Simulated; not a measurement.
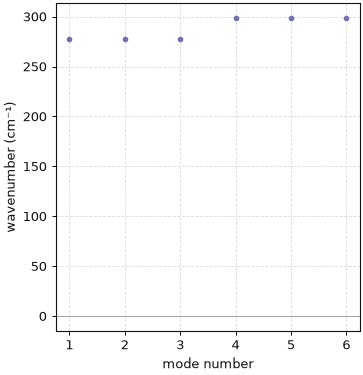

Zone-centre optical phonon frequencies (the three acoustic modes are left out) for Al₂Cu, space group Fm-3m (No. 225).

No frequency is imaginary, so the structure is stable to these displacements (zone-boundary modes weren't tested here). The highest mode lies at 298.5 cm⁻¹. The optical modes lie at 277.5 (×3), 298.5 (×3) cm⁻¹.

Calculation: harmonic phonon frequencies at the zone centre with atoms at rest in the given cell, without the long-range term of polar modes, the three translations left out, imaginary frequencies are negative; plane waves with PAW datasets, Γ-centred k mesh. Level: PBE, no spin polarisation.

- wave cutoff: 420 eV
- k mesh: 14×14×14
- occupations: Fermi–Dirac
- smearing width: 0.15 eV
- pressure: 5 GPa
- phonon method: linear response

The given structure:
```
Al Cu
1.0
    -2.01354    2.01354    2.84757
     2.01354   -2.01354    2.84757
     2.01354    2.01354   -2.84757
Al Cu
2 1
Direct
  0.75000 0.25000 0.50000
  0.25000 0.75000 0.50000
  0.50000 0.50000 0.00000
```

Keep in mind: metal sensitive to the k mesh.

Timing: the PBE phonon run behind this took 59 s on one thread of AMD EPYC 7R43 (Zen 3), with a peak memory of 0.88 GiB. The command was `dft run input.yaml --threads 1 --pin off --max-ram 3072MiB --backend cpu --events-out ev --progress --plain --runs-dir out`. The host was shared, so the time is rough. The program was a development build.
